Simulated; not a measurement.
Read the following structure.

```
CELL_PARAMETERS angstrom
3.99697 0.00000 0.00000
-1.99848 3.46148 0.00000
0.00000 0.00000 6.59637
ATOMIC_POSITIONS crystal
Ge 0.66667 0.33333 0.06291
Ge 0.33333 0.66667 0.56291
Ge 0.66667 0.33333 0.43709
Ge 0.33333 0.66667 0.93709
```

Give a crystallographic description of this input.

The element is germanium. The symmetry is that of P6_3/mmc (No. 194), on a primitive hexagonal lattice. In terms of structure types, this is hexagonal diamond (lonsdaleite type). The cell holds four atoms. The neighbours of Ge are four Ge in a tetrahedral arrangement at 2.45 to 2.47 Å. The bonds build a three-dimensional framework.

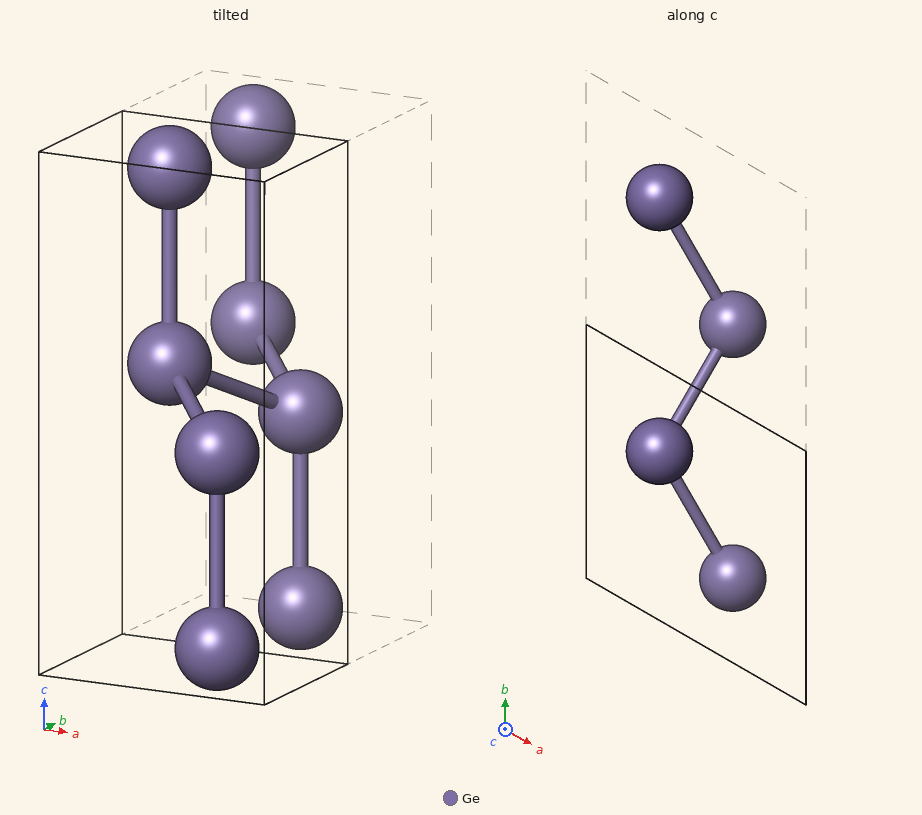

A ball-and-stick picture of a crystal structure, seen slightly off an axis and along the c axis. The structure is repeated 1×2×1 times; solid lines mark one conventional unit cell. Colours: germanium purple.

The model was built from a structure listed in the Materials Project. Earlier steps of the study, as a rule a relaxation of our own, may have changed the cell and positions, so they can lie some per cent off the listed ones. The program was used for an electronic-structure calculation on it.

The PBEsol phonon run behind this took 66 s of wall time on 2 threads of AMD EPYC 7R43 (Zen 3), with a peak memory of 1 GiB. Command: `dft run input.yaml --threads 2 --pin off --max-ram 5120MiB --backend cpu --events-out ev --progress --plain --runs-dir out`. The host was shared, and the program was a development build.
